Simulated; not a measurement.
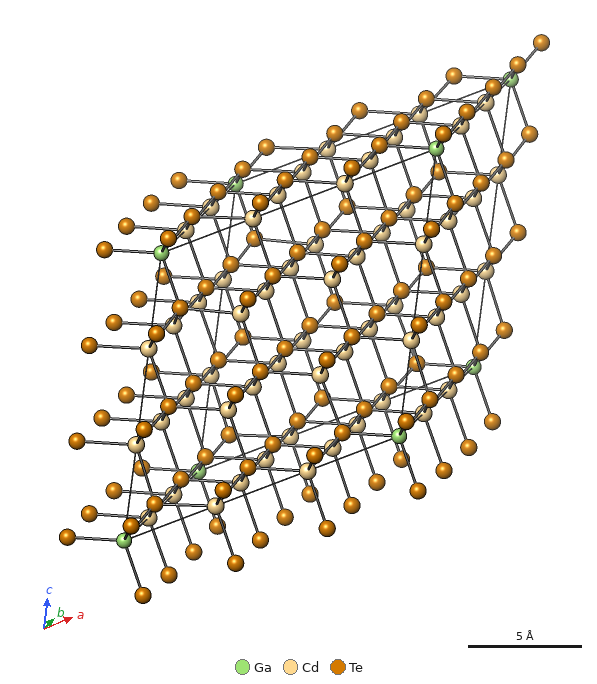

The structure above is drawn in ball-and-stick style and viewed slightly off an axis. The lines enclose the simulation cell; boundary atoms appear with their images. Some neighbours outside the box are added.

The structure is one of Cd₂₆GaTe₂₇. It belongs to space group F-43m (No. 216) and has a face-centred cubic lattice. Content of the cell: 26 Cd, 1 Ga, 27 Te (Z = 1). The coordination shell of Ga holds four Te in a tetrahedral arrangement at about 2.6 Å. The neighbours of Cd are four Te in a tetrahedral arrangement at about 2.7 to 2.8 Å. Numbers of contacts at bonding distance: Te 4. The bonds build a three-dimensional framework.

The cell started as a structure as deposited in the Crystallography Open Database, repeated into a supercell with a point defect put in. The atoms were relaxed in a fixed cell with DFT, PBE, plane-wave PAW, scalar-relativistic, frozen cores.

At this level of theory the cell isn't at rest (compressed, at 8 GPa), so its distances can differ from those at equilibrium, the more so the softer the solid.

Timing: the run behind this (54 atoms in its input) took 4.2 min of wall time on 4 threads of AMD EPYC 9R14 (Zen 4), with a peak memory of 5.9 GiB. The command was `dft run input.yaml --threads 4 --pin off --max-ram 8192MiB --backend cpu --events-out ev --progress --plain --runs-dir out`. The host was shared, and the program was a development build.
